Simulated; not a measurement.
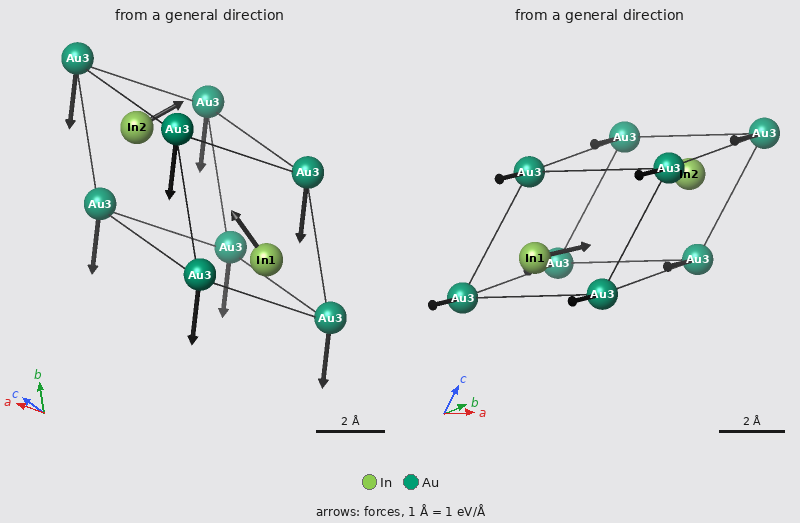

A spheres-only rendering, viewed from two general directions. The simulation cell is drawn as a box. The arrows are the computed forces on the atoms.

System: In2Au. Level of theory and settings: DFT PBE, scalar-relativistic, plane waves, PAW, 420 eV cutoff, k-mesh 10×10×10, Gaussian smearing of 0.1 eV, no spin polarisation.

> Are the atoms in equilibrium?

No. The atoms still feel forces of up to about 1.7 eV/Å, far above a usual threshold of 0.01 to 0.03 eV/Å.

> Which atom is furthest from force balance?

Au3, about 1.7 eV/Å.

> Mean force by element?

Mean magnitudes: about In 1.3 eV/Å, Au 1.7 eV/Å.

Starting structure: a structure as deposited in the Crystallography Open Database. The cell was then strained or its atoms displaced on purpose. A calculation with the program used it as input.

Time and hardware: the PBE single point behind this (3 atoms in its input) needed 2.4 min of wall time on one thread (processor not recorded). The program was a development build.
